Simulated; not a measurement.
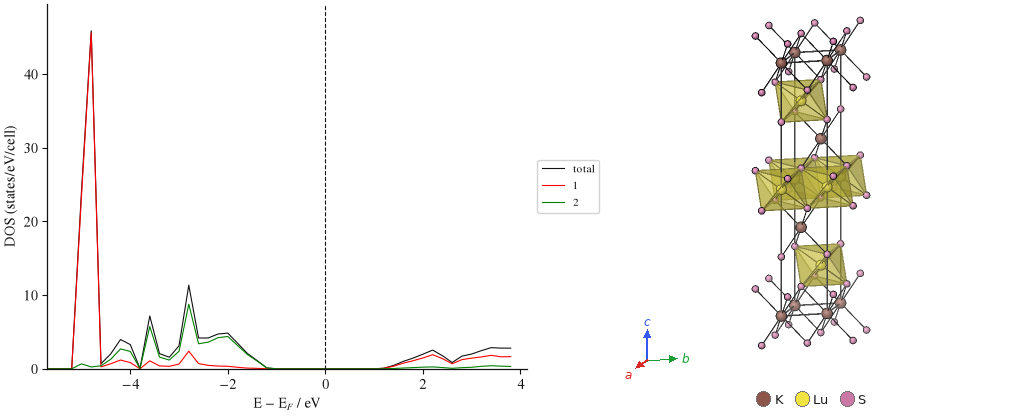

Density of states, beside the structure. Energies are counted from the Fermi level. The partial curves are projected on Löwdin-orthogonalised atomic shells.

System: KLuS₂, space group R-3m, 4 atoms in the cell.

Method: DFT, PBE, PAW with the program's default frozen-core files, scalar-relativistic, no spin polarisation, 7×7×7 k mesh, Fermi-Dirac smearing of 0.01 eV.

**Assign each number in the legend. The candidates: Lu, S.**

1 is Lu; 2 is S.

**Metal or insulator, going by the density of states?**

There is a gap; over the k points computed it is 2.29 eV.

Spin-orbit coupling is left out, which matters for Lu.

Timing: the run behind this (4 atoms in its input) took 34 s on one thread (processor not recorded). The program was a development build.
